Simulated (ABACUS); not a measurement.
**TiO: 7 runs along one coordinate**

System: TiO (P-62m, 6 atoms in the cell).
Method: Kohn-Sham DFT of a periodic cell, PBE, PseudoDojo NC SR 0.4.1 PBE standard, no spin polarisation (ABACUS 3.10.1).

The 7 runs differ only in the geometry, by an even scaling of the cell at fixed fractional positions. The structure derives from a Materials Project entry.

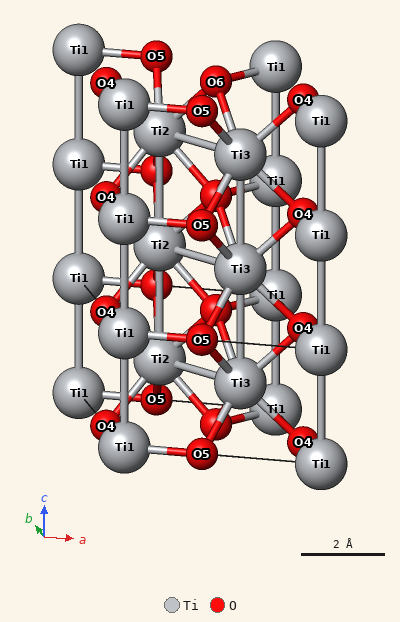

Figure 1. The structure of run 4 (ball-and-stick view of the cell of the calculation, repeated 1 × 1 × 3, seen slightly off an axis; atoms are numbered from 1 in the order of the input).

## Input file of run 4
```
INPUT_PARAMETERS
suffix              TiO
calculation         scf
basis_type          pw
pseudo_dir          ./
symmetry            1
dft_functional      pbe
ecutwfc             84
pseudo_rcut         10
nspin               1
nbands              33
ks_solver           dav
smearing_method     fd
smearing_sigma      0.00367493
scf_thr             1e-08
scf_nmax            100
mixing_type         broyden
mixing_beta         0.7
cal_force           1
cal_stress          1
kpar                4
```

## File STRU of run 4
```
ATOMIC_SPECIES
Ti 47.8670 Ti.upf
O 15.9990 O.upf

LATTICE_CONSTANT
1.8897261246

LATTICE_VECTORS
4.9890877720 0.0000000000 0.0000000000
-2.4945438860 4.3206767523 0.0000000000
0.0000000000 0.0000000000 2.8733134400

ATOMIC_POSITIONS
Direct

Ti
0.0
3
0.0000000000 0.0000000000 0.0000000000 1 1 1
0.3333333333 0.6666666667 0.5000000000 1 1 1
0.6666666667 0.3333333333 0.5000000000 1 1 1

O
0.0
3
0.0000000000 0.3944407600 0.0000000000 1 1 1
0.3944407600 0.0000000000 0.0000000000 1 1 1
0.6055592400 0.6055592400 0.0000000000 1 1 1
```

## File KPT of run 4
```
K_POINTS
0
Gamma
6 6 9 0 0 0
```

Command:
```bash
OMP_NUM_THREADS=1 mpirun -np 4 abacus > log
```

Run 2 differs from it as follows:
```diff
-4.9890877720 0.0000000000 0.0000000000
--2.4945438860 4.3206767523 0.0000000000
-0.0000000000 0.0000000000 2.8733134400
+4.9216594013 0.0000000000 0.0000000000
+-2.4608297006 4.2622820703 0.0000000000
+0.0000000000 0.0000000000 2.8344801196
```

## Results, with one run withheld

```csv
run,volume per atom (Å³),"free energy per atom, from the lowest run given (meV)",pressure (GPa)
1,9.704,37.64,18.21
2,9.910,?,?
3,10.117,5.74,6.87
4,10.323,0.00,2.04
5,10.529,0.17,−2.30
6,10.736,5.66,−6.22
7,10.942,15.92,−9.73
```

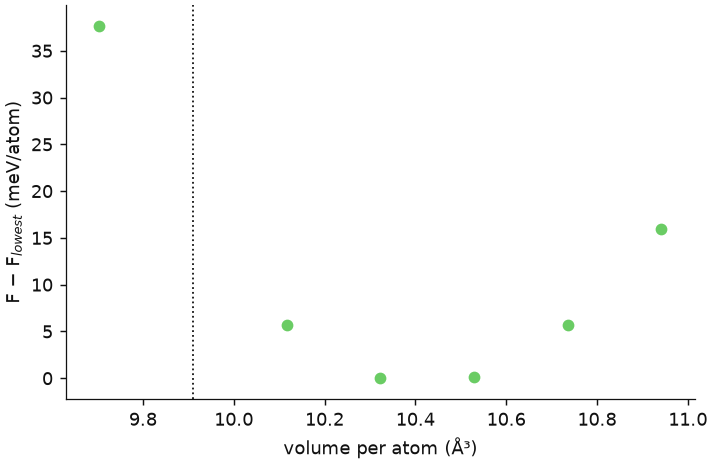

Figure 2. Free energy per atom of the runs given; the dotted line marks run 2.

Fit the runs given and predict run 2.

A cubic polynomial in V^(−2/3) (the Birch–Murnaghan form), fitted to the 6 runs given, misses them by at most 0.01 meV per atom. With x = V^(−2/3) − 0.21017 Å⁻², it reads F = −0.50511 + 401.05 x + 3.6713e+05 x² + 2.4298e+05 x³ (meV per atom). At run 2 it gives 18.08 meV per atom, and the run itself gives 18.04. The slope of the fit gives a pressure −dF/dV of 12.29 GPa there, and the run prints 12.24 GPa. The two needn't agree exactly: the fit is approximate, and the printed stress is taken on a finite basis. The fit has its minimum at 10.419 Å³ per atom, where V d²F/dV² gives 220 GPa. Cell shape and fractional positions are held, so this is the stiffness under even scaling; the relaxed bulk modulus wasn't computed.

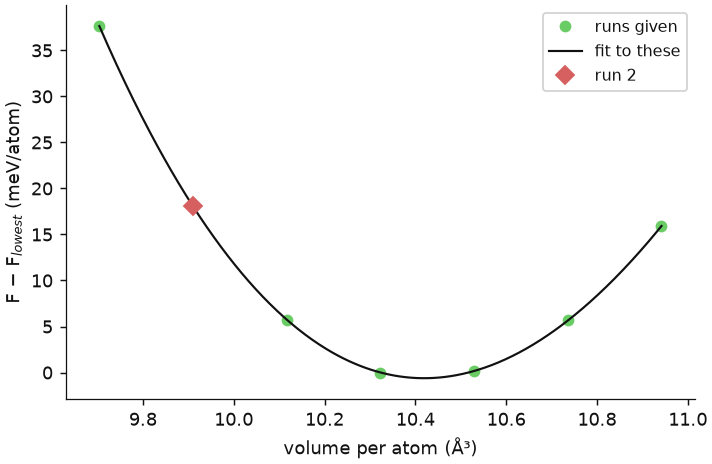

Figure 3. The fit and the withheld run.

## Some lines of the output (run 2)
```
[...]
 E_Fermi        1.2516328601         17.0293387008
 E_Fermi        1.2389585957         16.8568964879
 E_Fermi        1.2377201660         16.8400467877
 E_Fermi        1.2389940494         16.8573788595
 E_Fermi        1.2394391035         16.8634341311
 E_Fermi        1.2393091389         16.8616658725
 E_Fermi        1.2392793115         16.8612600503
 E_Fermi        1.2392665278         16.8610861187
 E_KS(sigma->0) -456.0042710857      -6204.2563991025
 E_Fermi        1.2392790090         16.8612559347
 final etot is -6204.258802 eV
 EFERMI = 16.861255935 eV
 TOTAL-PRESSURE: 122.372784 KBAR
 !FINAL_ETOT_IS -6204.2588020378943838 eV
```

Cost: 7 timed runs behind this (PBE equation of state; inputs of 6 atoms) took 55 to 71 s of wall time each (median 65 s), on 4 MPI ranks of Intel Xeon Platinum 8488C (Sapphire Rapids). The hosts were shared with other jobs.
